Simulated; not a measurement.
Structure data:

```cif
data_structure
_symmetry_space_group_name_H-M 'P 1'
_symmetry_Int_Tables_number 1
_cell_length_a 5.8140
_cell_length_b 5.1680
_cell_length_c 5.4737
_cell_angle_alpha 90.000
_cell_angle_beta 90.000
_cell_angle_gamma 90.000
_cell_volume 164.47
loop_
_atom_site_label
_atom_site_type_symbol
_atom_site_fract_x
_atom_site_fract_y
_atom_site_fract_z
_atom_site_occupancy
H1 H 0.50000 0.42500 0.17900 1
H2 H 0.50000 0.57500 0.67900 1
Br1 Br 0.50000 0.25000 0.00000 1
Br2 Br 0.50000 0.75000 0.50000 1
H3 H 0.00000 0.92500 0.17900 1
H4 H 0.00000 0.07500 0.67900 1
Br3 Br 0.00000 0.75000 0.00000 1
Br4 Br 0.00000 0.25000 0.50000 1
```

Summarise the structure in words.

The stoichiometry is HBr. The structure has Cmc2_1 (No. 36) symmetry and a base-centred orthorhombic lattice. In the cell are 4 H, 4 Br, which makes 4 formula units. Each H has one Br at 1.33 Å. The Br atoms are each bonded to one H at 1.33 Å. The bonds build separate HBr groups.

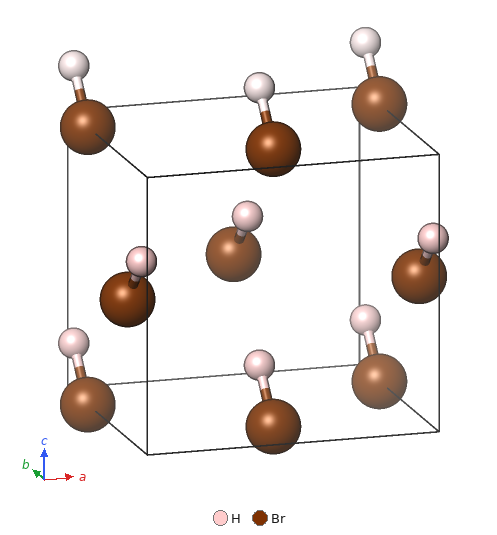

Ball-and-stick representation of a periodic structure, projected slightly off an axis. The edges of the conventional unit cell are marked. Atoms outside the box are added where they are bonded to one inside, in fainter colours.

Starting structure: a structure as deposited in the Crystallography Open Database. The cell was then strained or its atoms displaced on purpose. The program was used for an electronic-structure calculation on it.

At this level of theory the cell isn't at rest (compressed, at 6 GPa and force components up to 2.6 eV/Å), so its distances can differ from those at equilibrium, the more so the softer the solid.

Timing: the LDA single point behind this (4 atoms in its input) took 1.4 s on one thread (processor not recorded). Command: `dft run input.yaml --threads 1 --pin off --max-ram 1228MiB --backend cpu --events-out ev --progress --plain --runs-dir out`. The program was a development build.
